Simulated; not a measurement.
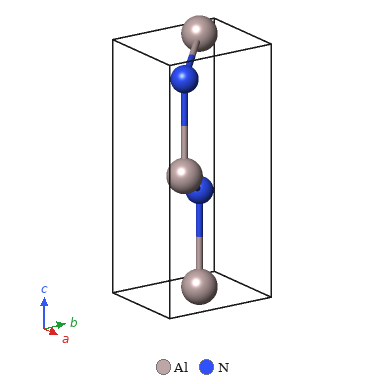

System: a slab cut from AlN (slab content Al₁₀N₁₀), space group P6_3mc (No. 186). The picture shows the bulk cell.

Structure:
```yaml
crystal:
  lattice:
    - [3.11369, 0.00000, 0.00000]
    - [-1.55685, 2.69654, 0.00000]
    - [0.00000, 0.00000, 4.98342]
  atoms:
    - { symbol: Al, position: [0.33333, 0.66667, 0.00151] }
    - { symbol: Al, position: [0.66667, 0.33333, 0.50151] }
    - { symbol: N, position: [0.33333, 0.66667, 0.38349] }
    - { symbol: N, position: [0.66667, 0.33333, 0.88349] }
```

Input of one of the runs behind the figure:
```
crystal:
  lattice:
    - [3.1136926474, 0.0, 0.0]
    - [0.0, 4.9834165452, 0.0]
    - [0.0, 0.0, 26.6849933731]
  atoms:
    - { symbol: Al, position: [0.0, 0.9984919241, 0.2810568433] }
    - { symbol: "N", position: [0.0, 0.6165080759, 0.2810568433] }
    - { symbol: Al, position: [0.5, 0.4984919241, 0.3147404058] }
    - { symbol: "N", position: [0.5, 0.1165080759, 0.3147404058] }
    - { symbol: Al, position: [0.5, 0.9984919241, 0.382107531] }
    - { symbol: "N", position: [0.5, 0.6165080759, 0.382107531] }
    - { symbol: Al, position: [0.0, 0.4984919241, 0.4157910936] }
    - { symbol: "N", position: [0.0, 0.1165080759, 0.4157910936] }
    - { symbol: Al, position: [0.0, 0.9984919241, 0.4831582187] }
    - { symbol: "N", position: [0.0, 0.6165080759, 0.4831582187] }
    - { symbol: Al, position: [0.5, 0.4984919241, 0.5168417813] }
    - { symbol: "N", position: [0.5, 0.1165080759, 0.5168417813] }
    - { symbol: Al, position: [0.5, 0.9984919241, 0.5842089064] }
    - { symbol: "N", position: [0.5, 0.6165080759, 0.5842089064] }
    - { symbol: Al, position: [0.0, 0.4984919241, 0.617892469] }
    - { symbol: "N", position: [0.0, 0.1165080759, 0.617892469] }
    - { symbol: Al, position: [0.0, 0.9984919241, 0.6852595942] }
    - { symbol: "N", position: [0.0, 0.6165080759, 0.6852595942] }
    - { symbol: Al, position: [0.5, 0.4984919241, 0.7189431567] }
    - { symbol: "N", position: [0.5, 0.1165080759, 0.7189431567] }
basis:
  ecutwfc: 420
kpoints:
  mp_grid: { grid: [9, 6, 1] }
hamiltonian:
  xc: pbesol
scf:
  occupations: { method: gaussian, width: 0.05 }
output:
  forces: true
  eigenvalues: true
relax:
  adjacent_minimum: "off"
  f_tol: 0.02
  max_steps: 60
efield:
  axis: 3
  dipole_correction: true
  ramp_width: 0.04
```

Command:
```bash
dft run input.yaml --threads 2 --pin off --max-ram 5120MiB --backend cpu --events-out ev --progress --plain --runs-dir out
```

Calculation: spacing and rumpling of the atomic planes of a slab cut from the relaxed bulk cell along the Miller plane (conventional indices), bottom to top, after all atoms relax, plane waves with PAW datasets, Γ-centred k mesh. Level: PBEsol, no spin polarisation.

| setting | value |
| --- | --- |
| space group in which the indices count | 186 |
| Miller index h | 1 |
| Miller index k | 0 |
| Miller index l | 0 |
| top plane | AlN |
| bottom plane | AlN |
| planes | 10 |
| surface cell | (1, 1) |
| slab thickness as cut | 11.68 Å |
| vacuum | 15 Å |
| surface area | 15.52 Å² |
| surface a | 3.114 Å |
| surface b | 4.983 Å |
| surface angle | 90 ° |
| slab atoms | 20 |
| wave cutoff | 420 eV |
| k mesh | 9×6×1 |
| occupations | Gaussian |
| smearing width | 0.05 eV |
| boundary | dipole corrected |

What does the calculation give for the spacing change of each pair of planes? The cases: 1–2; 2–3; 3–4; 4–5; 5–6; 6–7; 7–8; 8–9; 9–10.

The least value, −0.192 Å, is that of 1–2 and 9–10, and the largest, 0.062 Å, that of 2–3 and 8–9.

| pair of planes | spacing change (Å) | spacing to next (Å) |
| --- | --- | --- |
| 1–2 | −0.192 | 0.707 |
| 2–3 | 0.062 | 1.860 |
| 3–4 | −0.027 | 0.872 |
| 4–5 | 0.011 | 1.809 |
| 5–6 | −0.009 | 0.890 |
| 6–7 | 0.011 | 1.809 |
| 7–8 | −0.027 | 0.872 |
| 8–9 | 0.062 | 1.860 |
| 9–10 | −0.192 | 0.707 |

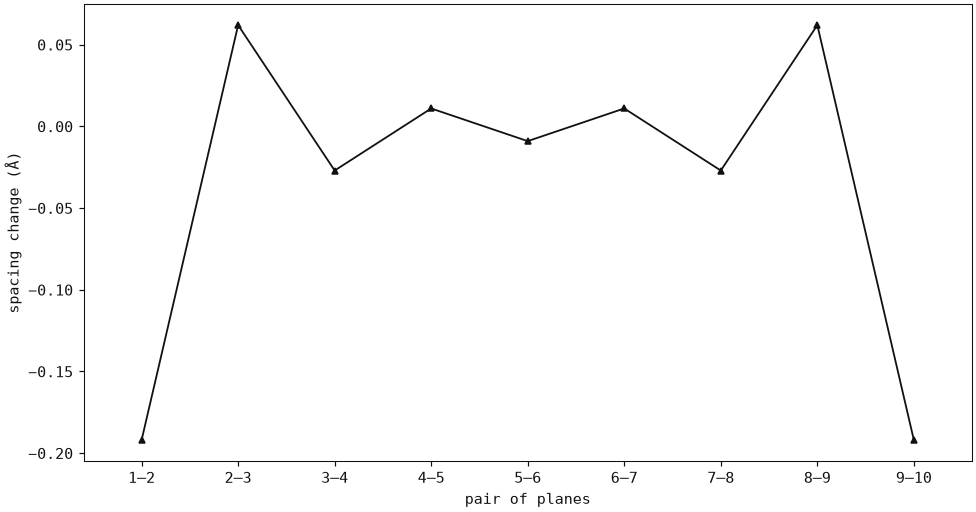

Keep in mind: odd k mesh can miss points on the zone edge; xc potential rough in thin density.

Wall times with 20 atoms in the input, where recorded: PBEsol single point, 47 s; PBEsol relaxation, 3.7 min. They ran on 2 threads of Arm Neoverse V1. The times give a sense of scale, and aren't a controlled comparison. The hosts were shared with other jobs. The program was a development build.
